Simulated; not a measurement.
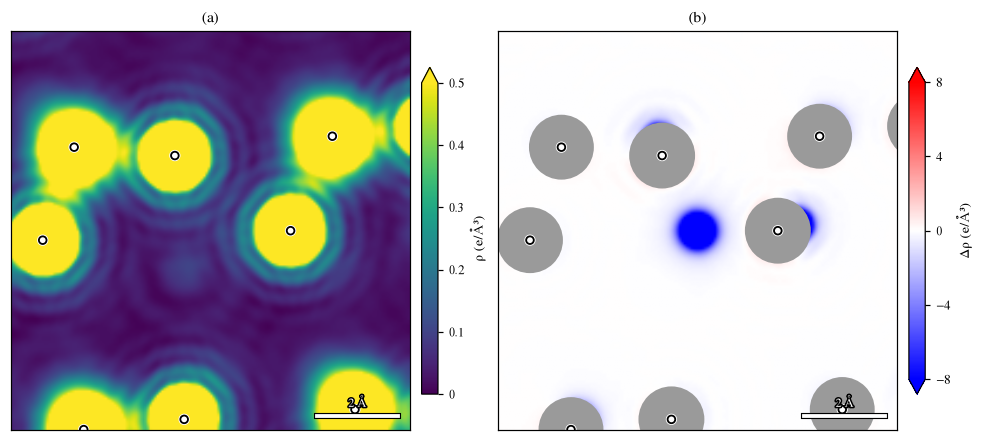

A point defect in GaAs, in a 48-site supercell (relaxed): (a) valence pseudo-density and (b) its difference from the perfect crystal, on a plane through the defect site (centre) and two of its neighbours; periodic copies of the defect may show near the edges. Circles mark nuclei; grey discs cover the cores in (b).

Host space group P6_3mc; k mesh 2×2×2, Gaussian smearing of 0.05 eV; spin-polarised. The host cell comes from a database of computed structures, not from a measurement. The defect started at one place with small seeded moments; other sites and spin states weren't tried.

Method: DFT PBE, scalar-relativistic, plane waves, PAW.

Q: Which defect is it: interstitial H, interstitial Li or an arsenic vacancy?

A: An arsenic vacancy: the site holds no atom, and the density that its bonds or shells gave is missing. Counted by group (filled d shells left out), the cell holds 5 valence electrons fewer than the perfect one, and no moment. The electron count is odd, yet no moment remains: both spins share partly filled bands (by smearing, or filled at some k-points only), which isn't shown to be the ground state.

Timing: 3 timed runs behind this (inputs of 47 to 48 atoms) needed 49 s to 41 min of wall time each, on 8 threads of Arm Neoverse N1. Launch command: `dft run input.yaml --threads 8 --pin off --max-ram 16384MiB --backend cpu --events-out ev --progress --plain --runs-dir out`. The machines were shared, and the program was a development build.
